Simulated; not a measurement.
Cell and atoms:

```cif
data_structure
_symmetry_space_group_name_H-M 'P 1'
_symmetry_Int_Tables_number 1
_cell_length_a 4.2943
_cell_length_b 4.2943
_cell_length_c 5.2328
_cell_angle_alpha 90.000
_cell_angle_beta 90.000
_cell_angle_gamma 120.000
_cell_volume 83.57
loop_
_atom_site_label
_atom_site_type_symbol
_atom_site_fract_x
_atom_site_fract_y
_atom_site_fract_z
_atom_site_occupancy
In1 In 0.33333 0.66667 0.75000 1
In2 In 0.66667 0.33333 0.25000 1
Cu1 Cu 0.33333 0.66667 0.25000 1
Cu2 Cu 0.66667 0.33333 0.75000 1
Cu3 Cu 0.00000 0.00000 0.00000 1
Cu4 Cu 0.00000 0.00000 0.50000 1
```

Question: Interpret the file: composition, symmetry and coordination.

Answer: It has the composition InCu2. The symmetry is that of P6_3/mmc (No. 194), on a primitive hexagonal lattice. It adopts the structure known as Ni₂In type. The cell has 6 atoms, namely 2 In, 4 Cu. Each In atom has eleven Cu at 2.48 to 2.80 Å around it. Cu takes two kinds of site: 2c with six Cu and five In (2.80 Å to Cu, 2.48 to 2.62 Å to In); 2a with eight Cu and six In (2.62 to 2.80 Å to Cu, 2.80 Å to In). The bonds build a three-dimensional framework.

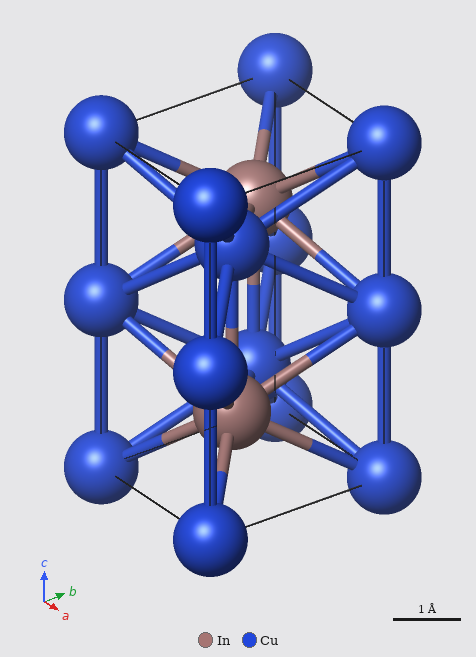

An orthographic ball-and-stick view of the structure, slightly off an axis. The edges of the conventional unit cell are marked.

Starting structure: a structure as deposited in the Crystallography Open Database. Earlier steps of the study may have refined or changed the cell and positions. It went into a calculation with the program.

At this level of theory the cell isn't at rest (compressed, at 14 GPa), so its distances can differ from those at equilibrium, the more so the softer the solid.

The PBE single point behind this (6 atoms in its input) took 44 s of wall time on one thread (processor not recorded). The program was a development build.
